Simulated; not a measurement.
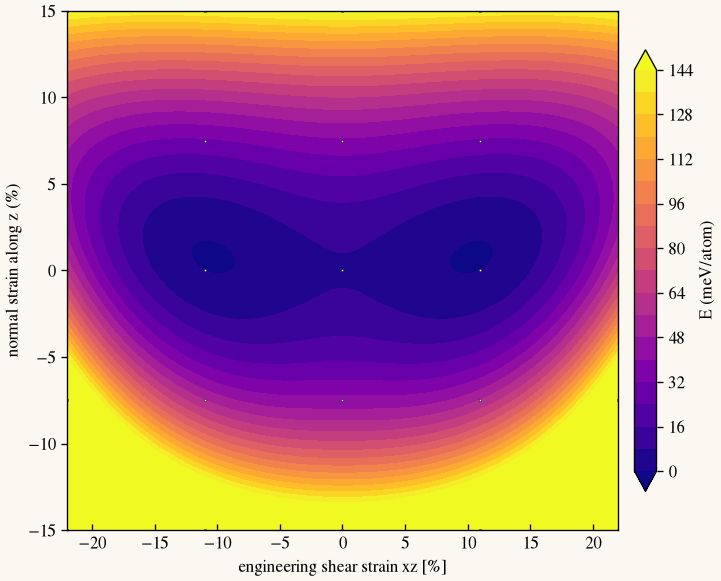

Energy landscape of Mo (Fm-3m, No. 225; 1 atom in the cell). The energy is mapped over two homogeneous strains (x, y and z along the cube axes). The first coordinate is: engineering shear strain xz; the second: normal strain along z. Nothing is relaxed (symmetry fixes all fractional coordinates). Grid: 5 × 5 points; 15 points were computed and 10 follow by symmetry. Points are written as (first, second). All energies are given in meV/atom relative to the lowest grid point. Method: DFT PBE, scalar-relativistic, plane waves, PAW. Settings: cutoff 420 eV, k-mesh 20×20×20, gaussian smearing 0.15 eV, no spin polarisation.

Drawn: filled contours, dots at the grid points, one colour for all values above the top of the scale. Between grid points the surface is interpolated. 

**Summarise what can be read from the map.**

The lowest grid point is at (−11 %, 0.0 %); the map holds 2 wells of about this depth. The reference structure, at (0 %, 0.0 %), is a saddle of this map. No other kind of well shows on this grid. The highest grid point, (−22 %, −15.0 %), lies 578 meV/atom above the lowest. Round the minimum the valley is somewhat tilted: raising engineering shear strain xz shifts the best value of normal strain along z downwards (coupling k₁₂/√(k₁₁k₂₂) about 0.3). The reference (Fm-3m) is not the lowest structure on this map: a distortion lowers the energy (space group Immm at the lowest grid point).

Each point was launched as `dft run input.yaml --threads 1 --pin off --max-ram 2048MiB --backend cpu --events-out ev --progress --plain --runs-dir out`. Time for the 15 points that were run: 2.8 min on 1 thread of Arm Neoverse V2, on a shared host.
